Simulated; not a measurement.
# Energy of SiO₂ along a strain of the cell

System: SiO₂ (6 atoms in the cell).
Method: DFT PBE, scalar-relativistic, plane waves, PAW, no spin polarisation.

The 8 runs differ only in the geometry, by a strain of the cell at fixed fractional positions. Against run 5, the strain is εxx = η. The structure derives from an entry of the Crystallography Open Database.

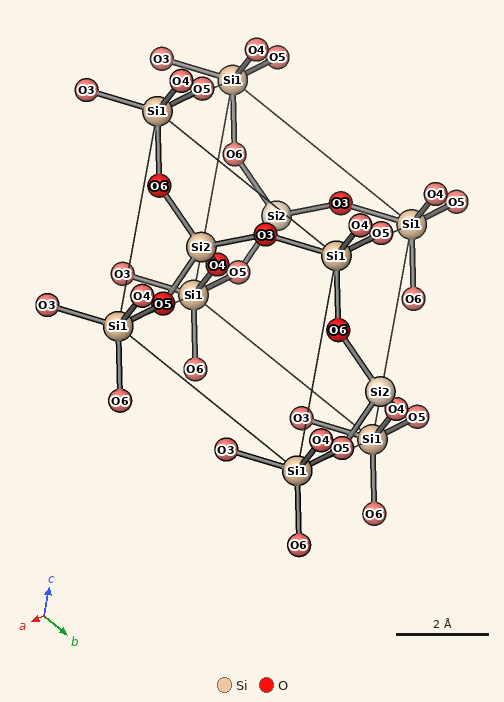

Figure 1. The structure of run 5 (ball-and-stick view of the cell of the calculation, seen slightly off an axis; neighbours outside the cell are drawn fainter; atoms are numbered from 1 in the order of the input). An atom can appear more than once, as a periodic image.

### Input of run 5
```yaml
crystal:
  lattice:
    - [-2.5385029995, 2.5133693064, 3.6893905427]
    - [2.5385029995, -2.5133693064, 3.6893905427]
    - [2.5385029995, 2.5133693064, -3.6893905427]
  atoms:
    - { symbol: Si, position: [0.0, 0.0, 0.0] }
    - { symbol: Si, position: [0.75, 0.25, 0.5] }
    - { symbol: O, position: [0.9670112748, 0.625, 0.8420112748] }
    - { symbol: O, position: [0.375, 0.2170112748, 0.3420112748] }
    - { symbol: O, position: [0.7829887252, 0.125, 0.1579887252] }
    - { symbol: O, position: [0.875, 0.0329887252, 0.6579887252] }
basis:
  ecutwfc: 420
kpoints:
  mp_grid: { grid: [6, 6, 6] }
hamiltonian:
  xc: pbe
scf:
  occupations: { method: gaussian, width: 0.05 }
output:
  forces: true
  stress: true
  eigenvalues: true
```

Command:
```bash
dft run input.yaml --threads 1 --pin off --max-ram 2560MiB --backend cpu --events-out ev --progress --plain --runs-dir out
```

Run 7 differs from it as follows:
```diff
-    - [-2.5385029995, 2.5133693064, 3.6893905427]
-    - [2.5385029995, -2.5133693064, 3.6893905427]
-    - [2.5385029995, 2.5133693064, -3.6893905427]
+    - [-2.5573532693, 2.5133693064, 3.6893905427]
+    - [2.5573532693, -2.5133693064, 3.6893905427]
+    - [2.5573532693, 2.5133693064, -3.6893905427]
```

### Results, with one run withheld

| run | strain parameter η (%) | free energy per atom, from the lowest run given (meV) | pressure (GPa) | gap on the mesh (eV) |
| --- | --- | --- | --- | --- |
| 1 | −2.9703 | 5.26 | 3.25 | 5.81 |
| 2 | −1.9802 | 1.09 | 1.58 | 5.78 |
| 3 | −1.4851 | 0.04 | 0.79 | 5.76 |
| 4 | −0.4950 | 0.00 | −0.74 | 5.70 |
| 5 | 0.0000 | 0.98 | −1.48 | 5.66 |
| 6 | 0.4950 | 2.61 | −2.19 | 5.63 |
| 7 | 0.7426 | ? | ? | ? |
| 8 | 0.9901 | 4.85 | −2.88 | 5.59 |

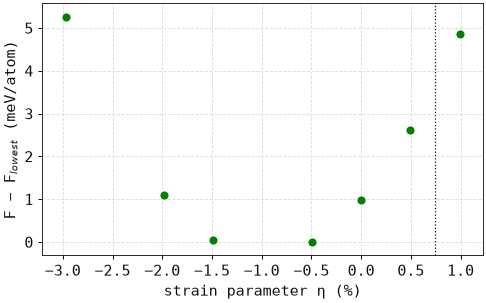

Figure 2. Free energy per atom of the runs given; the dotted line marks run 7.

Fit the runs given and predict run 7.

A cubic polynomial in the coordinate, fitted to the 7 runs given, misses them by at most 0.01 meV per atom. With x = η + 0.7779, it reads F = −0.25654 + 0.54386 x + 1.3582 x² − 0.017312 x³ (meV per atom). At run 7 it gives 3.65 meV per atom, and the run itself gives 3.65. The fit has its minimum at η = −0.9774 %. The gap on the mesh goes, without turning, from 5.81 eV in run 1 to 5.59 eV in run 8; run 7 has 5.61 eV. These are gaps of this functional on this mesh, which can miss the band edges; they aren't the measured gap.

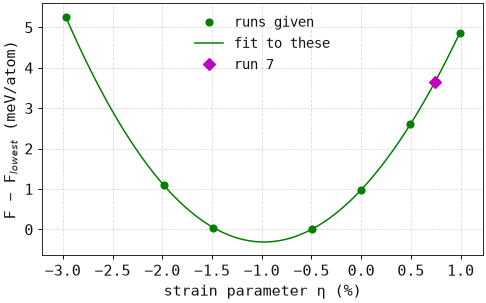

Figure 3. The fit and the withheld run.

### Output, shortened to warnings, some set-up lines, iterations and results (run 7)
```
Basis set: ecut = 420 eV, 1857 PW (Γ), exchange–correlation on 72×72×72 points (8 copies of the dense FFT grid, shifted against one another)
Symmetry: 4 space group operations
k-points: 46 of 216 (time reversal used)
Initial density: superposition of atomic densities (neutral atoms: chi_scale 0, normalization atom), corrected by the library's trained network
[...]
SCF iter   1: F=—  HF=-3548.182789 eV  |F-HF|=—  |Δ(HF+E_count)|=         —  Δρ=9.34e-4  dr2=2.10e-4  ethr=1.77e-3  ⟨swp⟩=6.8  Hψ=6041  notcnv=0  defer=2
SCF iter   2: F=—  HF=-3548.185101 eV  |F-HF|=—  |Δ(HF+E_count)|=   2.31e-3  Δρ=4.46e-4  dr2=5.59e-5  ethr=6.55e-7  ⟨swp⟩=2.9  Hψ=2443  notcnv=0  defer=16
SCF iter   3: F=—  HF=-3548.185614 eV  |F-HF|=—  |Δ(HF+E_count)|=   5.13e-4  Δρ=1.18e-4  dr2=5.39e-6  ethr=1.75e-7  ⟨swp⟩=2.0  Hψ=1682  notcnv=0  defer=1
SCF iter   4: F=—  HF=-3548.185634 eV  |F-HF|=—  |Δ(HF+E_count)|=   2.02e-5  Δρ=4.73e-5  dr2=1.14e-6  ethr=1.69e-8  ⟨swp⟩=2.0  Hψ=1681  notcnv=0  defer=1
SCF iter   5: F=—  HF=-3548.185634 eV  |F-HF|=—  |Δ(HF+E_count)|=   2.57e-7  Δρ=2.34e-5  dr2=2.41e-7  ethr=3.58e-9  ⟨swp⟩=2.0  Hψ=1476  notcnv=0  defer=1
SCF iter   6: F=-3548.185634 eV  HF=-3548.185634 eV  |F-HF|=1.65e-8  |Δ(HF+E_count)|=   1.10e-8  Δρ=7.42e-6  dr2=2.81e-8  ethr=3.13e-10  ⟨swp⟩=8.0  Hψ=4722  notcnv=0
SCF 1 converged in 6 iterations: F = -3548.185634 eV  dr2 = 2.81e-8
SCF converged after 6 iterations
Free energy (F): -3548.185634 eV
Harris-Foulkes:  -3548.185634 eV  (|F-HF|=1.65e-8)
Internal energy: -3548.185634 eV  (E = F + TS)
E sigma→0 (E₀):  -3548.185634 eV
Fermi energy:    3.219091 eV
--- Per-component energies (eV) ---
  E_band       = -199.062678
  E_kinetic    = 800.367768
  E_local      = -2389.494376  (includes V_loc(G=0)·N_el)
  E_nonlocal   = 239.007719
  E_hartree    = 887.929405
  E_xc         = -407.139012
  E_vxc        = -472.372653  (∫ρ·V_xc dr)
  E_paw        = -1661.800604  (= ΣΔE_a)
  E_vpaw       = -152.442767  (= ΣTr[D̂ρ^β])
  E_aug_tail   = 0.010324  (compensation charges beyond the density's cutoff)
  E_ewald      = -1017.066859
  E_smearing   = -0.000000  (= −TS)
  E_closure    = -0.000000  (closes the sum)
  Σ components = -3548.185634   (vs F -3548.185634, Δ=0.00e0)
--- Forces (eV/Å), atoms counted from 1 ---
  atom   1  Si     0.00000000     0.00000000    -0.45785146
  atom   2  Si     0.00000000     0.00000000     0.45785146
  atom   3  O      0.00000000    -0.23243117     0.00000000
  atom   4  O     -0.11105882     0.00000000     0.00000000
  atom   5  O     -0.00000000     0.23243117     0.00000000
  atom   6  O      0.11105882    -0.00000000    -0.00000000
  max |Σ_I F_I| component: 5.46e-17 eV/Å
--- Stress (GPa, compression-positive) ---
       -4.629412       0.000000       0.000000
        0.000000      -0.776958       0.000000
        0.000000       0.000000      -2.206641
  P = ⅓ Tr σ = -2.5377 GPa (-25.377 kbar)
```

Cost: 8 timed runs behind this (PBE single point; inputs of 6 atoms) needed 6.9 to 7.3 s of wall time each (median 7.1 s), on one thread of Arm Neoverse V2. The hosts were shared, and the program was a development build.
